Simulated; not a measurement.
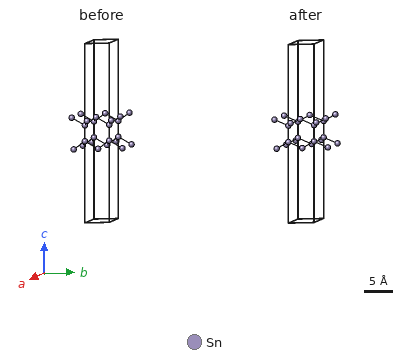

The structure of a crystal of Sn (a generated structure, set up in P-3m1) before (left) and after (right) a relaxation, at one scale.

A ball-and-stick model of the cell of the calculation, seen slightly off an axis.

Case: C → Sn on all its sites, cell and atoms relaxed.

Computed with an electronic-structure code, DFT PBE+D3(BJ), scalar-relativistic, plane waves, PAW. Settings: plane-wave cutoff 420 eV; k-point mesh 12 × 12 × 2; occupations gaussian; smearing width 0.1 eV; no spin polarisation; cell and atoms relaxed; force threshold 0.01 eV/Å; at most 60 steps.

> Summarise the run.

After 5 accepted moves (7 points after the start) the energy has fallen by 46.1 meV per atom. Largest force component: 0.16 eV/Å at the start, 0.0025 eV/Å at the end. Pressure: 0.31 GPa at the start and 0.00 GPa at the end. The line search rejected the trial step at point 5 of the run, counted from 0. The SCF was repeated once at an unchanged geometry on a basis and grid sized afresh for the cell, which shifted the energy by 0.5 meV per atom at most. The largest moves relative to the cell, 0.24 Å, are those of Sn atoms. Cell: a = b 4.410 → 4.642 Å (+5.3 %), c 32.588 → 32.442 Å (−0.4 %). Volume +10.3 %. Near-neighbour distances that change, for instance: Sn–Sn 2.888 → 2.971 Å, Sn–Sn 2.825 → 2.836 Å. Among the angles between lasting bonds that change: Sn–Sn–Sn 102.6° → 109.9°, Sn–Sn–Sn 115.7° → 109.1°. The space group stays P-3m1 (No. 164).

The PBE+D3(BJ) cell relaxation behind this (4 atoms in its input) took 5.8 min on one thread of Arm Neoverse V2, with a peak memory of 0.98 GiB. Launch command: `dft run input.yaml --threads 1 --pin off --max-ram 2560MiB --backend cpu --events-out ev --progress --plain --runs-dir out`. The host was shared, and the program was a development build.
